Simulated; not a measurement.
Consider Ti3Al.

Input file:

```
crystal:
  lattice:
    - [2.9275422229, 0.0, 0.0]
    - [-1.4637711114, 2.5353259357, 0.0]
    - [0.0, 0.0, 9.226362]
  atoms:
    - { symbol: Ti, position: [0.3333333333, 0.6666666667, 0.249406] }
    - { symbol: Ti, position: [0.3333333333, 0.6666666667, 0.750594] }
    - { symbol: Ti, position: [0.6666666667, 0.3333333333, 0.0] }
    - { symbol: Al, position: [0.6666666667, 0.3333333333, 0.5] }
hamiltonian:
  xc: pbesol
  pseudopotentials: { kind: paw }
  dispersion: d4
kpoints:
  mp_grid: { grid: [10, 10, 3] }
scf:
  occupations: { method: fermi_dirac, width: 0.05 }
output:
  forces: true
  stress: true
  eigenvalues: true
  write_density: true
  write_potential: true
  elf: true
  volumetric_format: npy
relax:
  f_tol: 0.01
  max_steps: 40
  cell: { stress_tol: 0.05 }
```

Command:

```sh
dft run input.yaml --threads 2 --pin off --max-ram 5632MiB --backend cpu --events-out ev --progress --plain --runs-dir out
```

Below, planes, directions and counts refer to the conventional cell (a = 2.88 Å, b = 2.88 Å, c = 9.12 Å, α = 90.00°, β = 90.00°, γ = 120.00°).

The fields are those of the run's last geometry, not of the input's.

Space group P-6m2; a cell that goes back to a database of computed crystals (as listed there, or changed since), not necessarily the ambient phase.

Method: Kohn-Sham DFT of a periodic cell, PBEsol with D4, built-in PAW.

Question: Predict the valence pseudo-density and electron localisation function between the atoms.

Answer: Al–Al (2.88 Å): ρ is about 0.19 e/Å³ halfway; the ELF is about 0.55 at the midpoint.
Ti–Ti (2.88 Å): ρ is about 0.2 e/Å³ halfway; the ELF is about 0.25 at the midpoint (no localised pair shows between them).
The ELF has a maximum of about 0.75 in the space between the atoms, 1.7 Å from four Ti atoms, on no atom or two-centre bond.

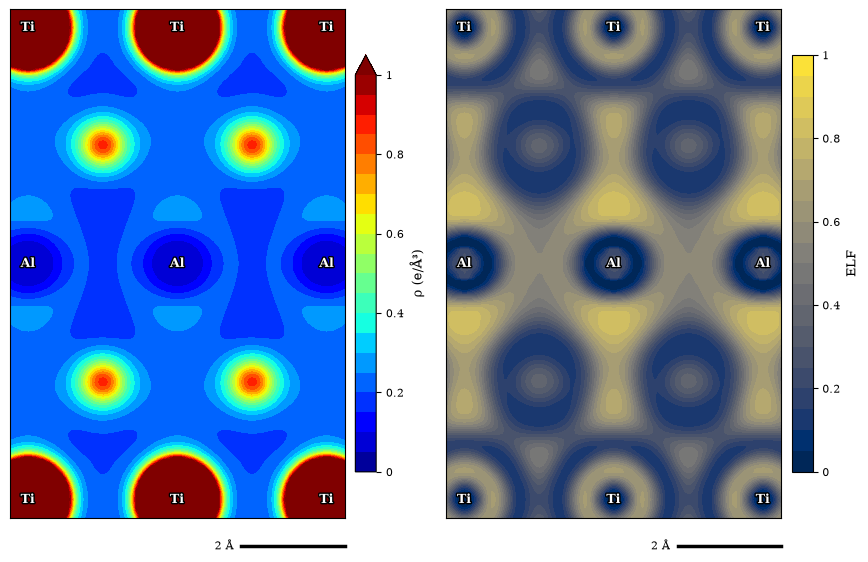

Computed valence pseudo-density and electron localisation function on the (010) plane of the conventional cell, in this order. Atoms just off the plane (Ti, 0.8 Å away) can leave unmarked features too.

In a PAW calculation such maps are meaningful between the atoms, not at the nuclei.

Cost: the PBEsol+D4 cell relaxation behind this (4 atoms in its input) needed 13 s on 2 threads of Arm Neoverse V2, with a peak memory of 0.33 GiB. The host was shared, so the time is rough. The program was a development build.
